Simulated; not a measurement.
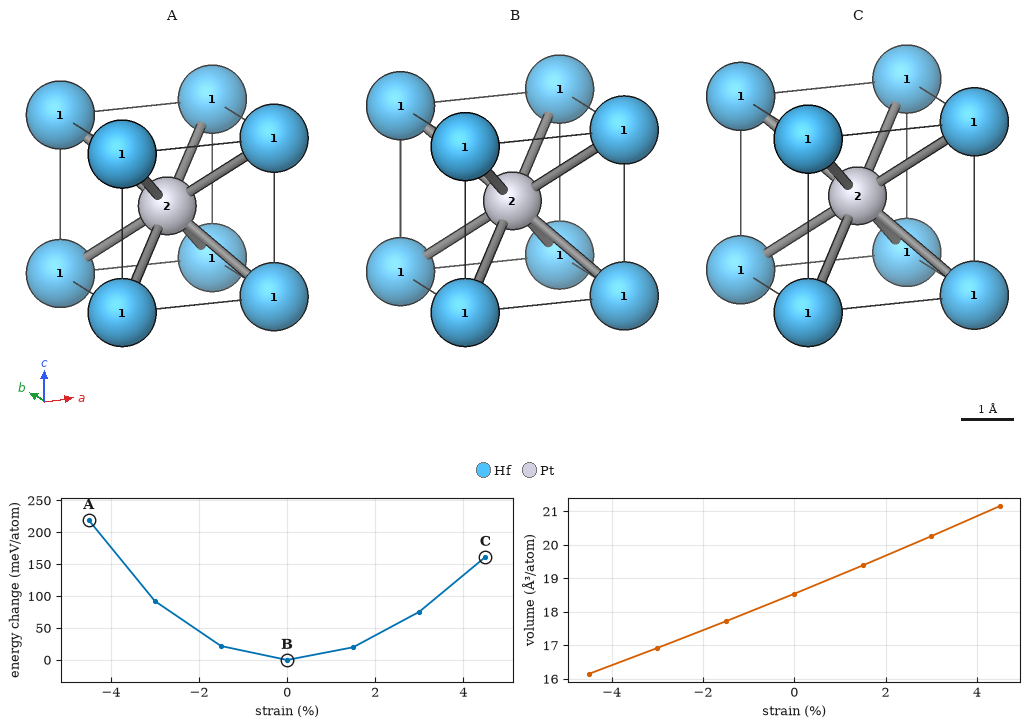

Members of a series of calculations on crystalline HfPt (set up in Pm-3m), marked on the first curve. The picture is a ball-and-stick view of the cell of the calculation, seen slightly off an axis.

Theory: DFT PBE, scalar-relativistic, plane waves, PAW. (plane-wave cutoff 420 eV; k-point mesh 12 × 12 × 12; occupations gaussian; smearing width 0.1 eV; no spin polarisation)

### Which kind of strain is it, and how does the structure respond?

Equal strain along all axes, cell held, atoms relaxed. A (strain −4.5 %): energy change 219 meV/atom, volume 16.15 Å³ per atom. B (strain 0.0 %): energy change 0.0 meV/atom, volume 18.54 Å³ per atom. C (strain 4.5 %): energy change 161 meV/atom, volume 21.16 Å³ per atom. The rest compares A with C. The volume changes by +31.0 %, with a = b = c 3.185 → 3.485 Å (+9.4 %). Some distances before and after: Hf–Pt 2.758 → 3.018 Å.

Run times: 7 of the runs behind this (PBE single point; inputs of 2 atoms) needed 4.8 to 5.8 s of wall time each (median 5.4 s), on one thread (processor not recorded). The program was a development build.
